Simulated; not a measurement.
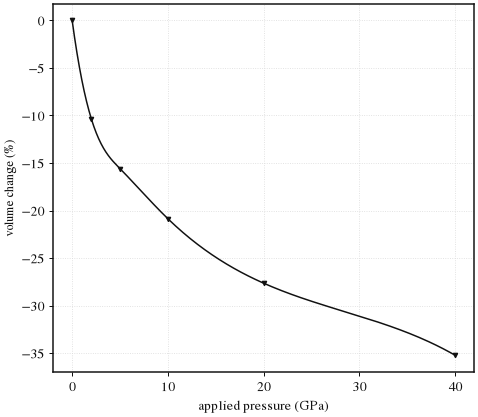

Plotted: volume change against applied pressure for Te₂Mo, space group P6_3/mmc (No. 194).

Structure:
```cif
data_structure
_symmetry_space_group_name_H-M 'P 1'
_symmetry_Int_Tables_number 1
_cell_length_a 3.5567
_cell_length_b 3.5567
_cell_length_c 15.3316
_cell_angle_alpha 90.000
_cell_angle_beta 90.000
_cell_angle_gamma 119.999
_cell_volume 167.96
loop_
_atom_site_label
_atom_site_type_symbol
_atom_site_fract_x
_atom_site_fract_y
_atom_site_fract_z
_atom_site_occupancy
Te1 Te 0.33333 0.66667 0.63210 1
Te2 Te 0.66667 0.33333 0.13210 1
Te3 Te 0.66667 0.33333 0.36790 1
Te4 Te 0.33333 0.66667 0.86790 1
Mo1 Mo 0.33333 0.66667 0.25000 1
Mo2 Mo 0.66667 0.33333 0.75000 1
```

Computed with an electronic-structure code: volume, enthalpy and cell of a crystal along a series of hydrostatic pressures at zero temperature, keeping its symmetry; changes are against the given cell; the k mesh follows the cell and the gap; plane waves with PAW datasets, Γ-centred k mesh; energies extrapolated to zero smearing. Level: PBE, no spin polarisation.

wave cutoff 420 eV; occupations Gaussian; k mesh at zero pressure 12×12×2; smearing width at zero pressure 0.02 eV.

From this curve and the settings, what does the calculation give for the change of a, change of c and enthalpy change at the same points?

The change of a falls from 0.00 % at applied pressure 0 GPa to −10.41 % at 40 GPa. The change of c falls from 0.00 % at applied pressure 0 GPa to −19.29 % at 40 GPa. The enthalpy change rises from 0.00 eV/atom at applied pressure 0 GPa to 5.20 eV/atom at 40 GPa.

```json
{"applied pressure (GPa)": "0", "change of a (%)": "0.00", "change of c (%)": "0.00", "enthalpy change (eV/atom)": "0.00"}
{"applied pressure (GPa)": "2", "change of a (%)": "-0.96", "change of c (%)": "-8.59", "enthalpy change (eV/atom)": "0.33"}
{"applied pressure (GPa)": "5", "change of a (%)": "-2.22", "change of c (%)": "-11.71", "enthalpy change (eV/atom)": "0.78"}
{"applied pressure (GPa)": "10", "change of a (%)": "-3.97", "change of c (%)": "-14.18", "enthalpy change (eV/atom)": "1.49"}
{"applied pressure (GPa)": "20", "change of a (%)": "-6.61", "change of c (%)": "-17.02", "enthalpy change (eV/atom)": "2.81"}
{"applied pressure (GPa)": "40", "change of a (%)": "-10.41", "change of c (%)": "-19.29", "enthalpy change (eV/atom)": "5.20"}
```

Limits of the calculation: a crossing between the sampled k points may be missed; narrow smearing for a metal; weakly bound, no dispersion correction.

Timing: 6 timed runs behind this (inputs of 6 atoms) took 89 s to 2.1 min of wall time each (median 2 min), on one thread of Arm Neoverse V2 or Intel Xeon Platinum 8375C (Ice Lake). For example: PBE cell relaxation, 89 s. Launch command: `dft run input.yaml --threads 1 --pin off --max-ram 2560MiB --backend cpu --events-out ev --progress --plain --runs-dir out`. The hosts were shared, so the times are rough. The program was a development build.
